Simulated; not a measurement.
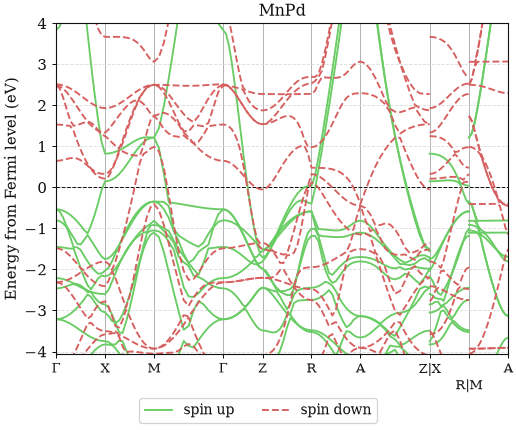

Band structure. Energies are counted from the Fermi level.

Q: Which Bravais lattice do the labels of the path belong to?

A: A primitive tetragonal lattice: the path Γ–X–M–Γ–Z–R–A–Z|X–R|M–A runs through the special points of its Brillouin zone.

Calculation on MnPd, space group P4/mmm (No. 123), 2 atoms in the cell; a = 2.877 Å, c = 3.585 Å (tetragonal axes).

Method: PBE, built-in PAW, collinear spin, ferromagnetic start, no spin-orbit coupling, 9×9×8 k mesh, 420 eV cutoff, Fermi-Dirac smearing of 0.05 eV.

Q: Does this material conduct, going by its bands?

A: A metal: 2 spin-up and 3 spin-down bands cross the Fermi level along this path.

Q: Which levels at A lie nearest to the Fermi level?

A: At A the nearest levels lie 0.40 eV below and 2.30 eV above the Fermi level.

Q: On which lines of the path do bands cross the Fermi level?

A: Bands cross the Fermi level on every line of the path.

The run ends ferromagnetic, with 4.38 μB a cell. The magnetic state is the one that this start led to; another may lie lower. The k mesh is thin for a metal, so its Fermi level is uncertain. The cell is at 3 GPa in this functional.

Run time: the PBE band structure behind this (2 atoms in its input) took 4.8 s on 2 threads of Intel Xeon Platinum 8488C (Sapphire Rapids), with a peak memory of 0.47 GiB. The command was `dft run input.yaml --threads 2 --pin off --max-ram 5632MiB --backend cpu --events-out ev --progress --plain --runs-dir out`. The host was shared with other jobs. The program was a development build.
